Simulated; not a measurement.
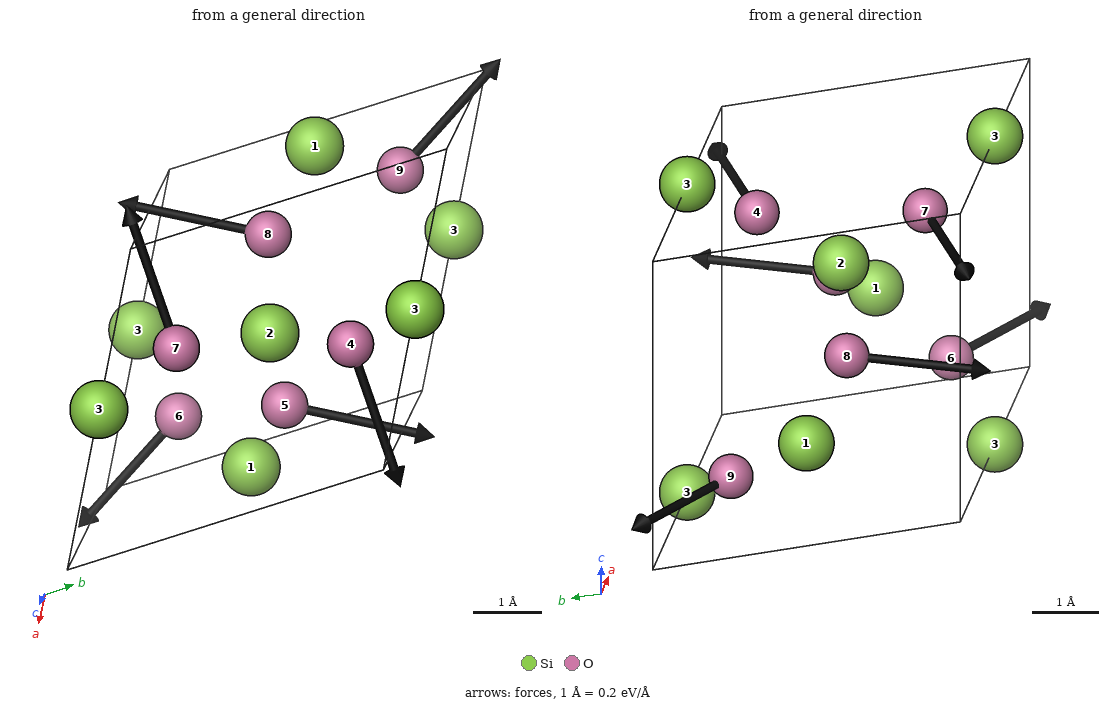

The figure gives a spheres-only picture of the atoms, viewed from two general directions. The outline marks the simulation cell. The arrows are the computed forces on the atoms.

System: SiO2. Method used: unnamed code, DFT LDA, scalar-relativistic, plane waves, PAW. It ran with a 420 eV plane-wave basis, k-grid 6×6×4, Gaussian smearing of 0.05 eV, no spin polarisation.

Do the forces show a relaxed structure?

Answer. No. The atoms still feel forces of up to about 0.39 eV/Å, far above a usual threshold of 0.01 to 0.03 eV/Å.

The initial geometry was a structure listed in the Materials Project. The cell was then strained or its atoms displaced on purpose. It was the input of a calculation with the program.

Run time: the LDA single point behind this (9 atoms in its input) needed 9.8 s of wall time on 2 threads of AMD EPYC (Zen 3), with a peak memory of 0.36 GiB. The host was shared, and the program was a development build.
